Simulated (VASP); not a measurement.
System: MoSe₂, space group P6_3/mmc, 6 atoms in the cell.

```cif
data_structure
_symmetry_space_group_name_H-M 'P 1'
_symmetry_Int_Tables_number 1
_cell_length_a 3.2709
_cell_length_b 3.2709
_cell_length_c 13.1335
_cell_angle_alpha 90.000
_cell_angle_beta 90.000
_cell_angle_gamma 120.000
_cell_volume 121.69
loop_
_atom_site_label
_atom_site_type_symbol
_atom_site_fract_x
_atom_site_fract_y
_atom_site_fract_z
_atom_site_occupancy
Mo1 Mo 0.66667 0.33333 0.75000 1
Mo2 Mo 0.33333 0.66667 0.25000 1
Se1 Se 0.33333 0.66667 0.87688 1
Se2 Se 0.66667 0.33333 0.37688 1
Se3 Se 0.33333 0.66667 0.62312 1
Se4 Se 0.66667 0.33333 0.12312 1
```

VASP 6.6.1; PBEsol, VASP PAW PBE potentials, release 64 (Mo_sv, Se), no spin polarisation, no spin-orbit coupling, 9×9×2 k mesh, 520 eV cutoff.

What does the calculation give for the electronic structure?

There is a gap; over the k points computed it is 0.88 eV (indirect; the smallest direct gap on the k mesh is 1.49 eV). Within the window shown, the tallest peak of the filled states lies 2.1 eV under the valence-band top, at about 7.3 states per eV and cell.

The PAW data sets were made with another functional. Spin-orbit coupling is left out, which matters for Mo and Se. LDA, GGA and most meta-GGA functionals understate gaps. The cell was derived from a database entry in an earlier step, so it needn't be the measured one.

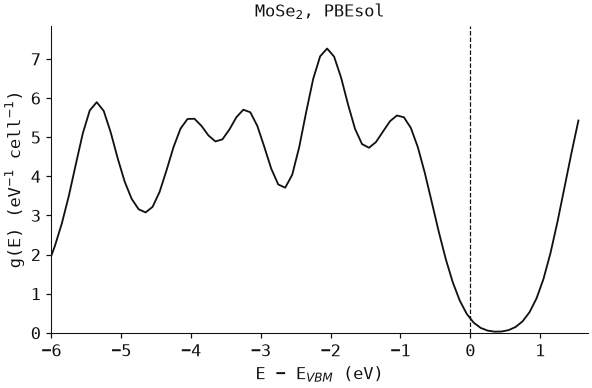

Density of states. Energies are counted from the top of the valence band. The DOS curve is built from the levels of the k mesh with Gaussians 0.55 eV wide, which also blur the band edges; ripples of that width can come from the mesh.

Timing: the PBEsol band structure behind this (6 atoms in its input) took 3.5 min of wall time on one MPI rank of AMD EPYC 9R14 (Zen 4). The command was `mpirun -np 1 vasp_std > vasp.out`. The host was shared with other jobs.
